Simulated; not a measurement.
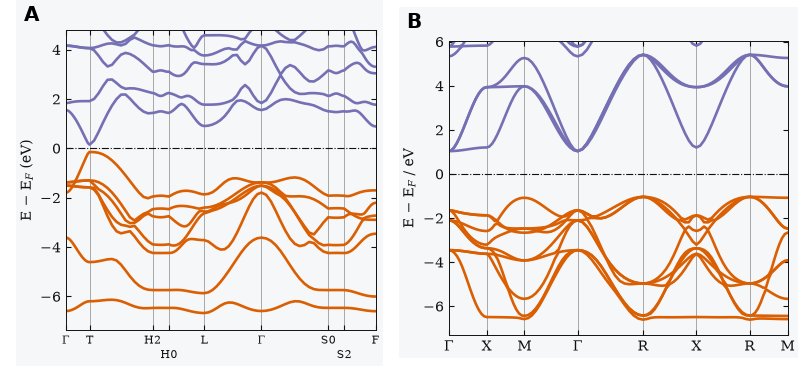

Two computed band structures (energies from the Fermi level, put mid-gap where there is a gap).

Question: Match each plot to its system.
1. KTaO3, space group Pm-3m (No. 221), 5 atoms in the cell; LDA, the program
2. InSe, space group R3m (No. 160), 4 atoms in the cell; PBEsol, the program

Answer: A is 2 (InSe: gap 0.3 eV, path Γ–T–H2–H0–L–Γ–S0–S2–F); B is 1 (KTaO3: gap 2.1 eV, path Γ–X–M–Γ–R–X–R–M).

Run times: of two timed runs behind this, the shorter took 45 s of wall time and the longer 49 s, on 1 to 2 threads of Intel Xeon 6975P-C (Granite Rapids) or Intel Xeon Platinum 8488C (Sapphire Rapids). Shared hosts; development build.
